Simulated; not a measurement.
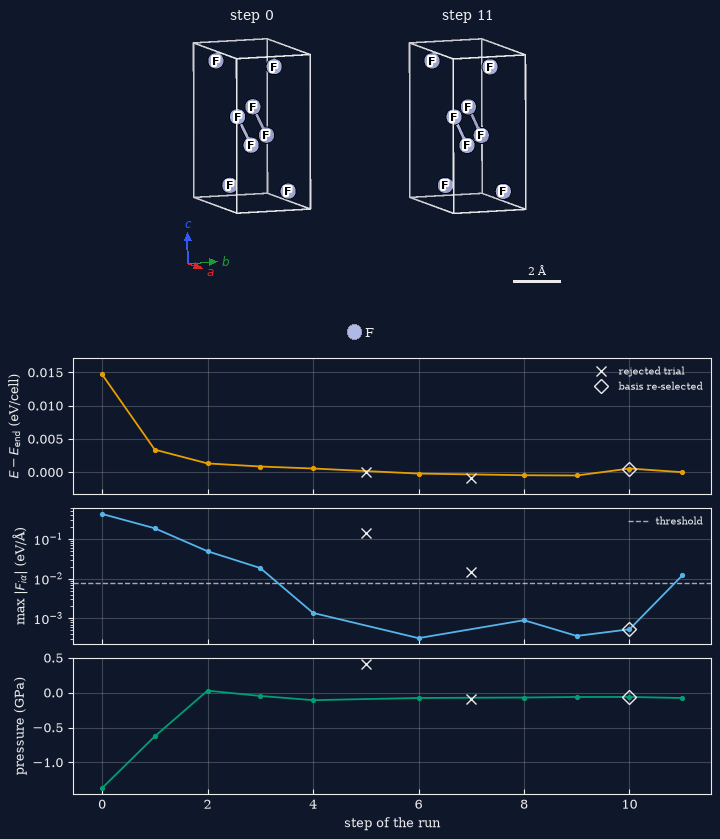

First and last geometry of a relaxation of a crystal of F (set up in C2/c), with the history of the run. The picture is a ball-and-stick view of the cell of the calculation, seen slightly off an axis.

Case: uniaxial strain along c of +2.0 %; a, b and atoms relaxed.

All numbers below come from an electronic-structure code, DFT r2SCAN, scalar-relativistic, plane waves, PAW. Set-up: plane-wave cutoff 500 eV; k-point mesh 6 × 8 × 4; occupations gaussian; smearing width 0.02 eV; no spin polarisation; cell relaxed at fixed c, angles; force threshold 0.008 eV/Å; at most 40 steps.

> What do the curves and the structures tell?

The run was cut off at its time limit before the relaxation converged, so the last structure is only a point on the way. After 8 accepted moves (11 points after the start) the energy has fallen by 14.7 meV per cell of the calculation. The largest force component goes from 0.43 to 0.012 eV/Å. Pressure: −1.37 GPa at the start and −0.08 GPa at the end. The line search rejected the trial steps at points 5, 7 of the run, counted from 0. At 1 point the geometry stayed and the basis and grid were re-selected for the new cell (energy shift of 1.0 meV per cell of the calculation at most each time). The largest moves relative to the cell, 0.009 Å, are those of F atoms. The drawn cell changes as follows: a 5.062 → 5.144 Å (+1.6 %), b 3.394 → 3.331 Å (−1.9 %), c unchanged at 6.696 Å; the volume changes by −0.3 %. Among the contacts that change: F–F 1.414 → 1.400 Å. The space group stays C2/c (No. 15). Cost: 5.3 min on 1 thread of Intel(R) Xeon(R) Platinum 8259CL CPU @ 2.50GHz (Skylake/Cascade Lake), with other jobs on the host, peak memory 0.81 GiB.

Limits of the set-up: without a dispersion correction the spacing of layers or molecules that only dispersion holds together is unreliable.
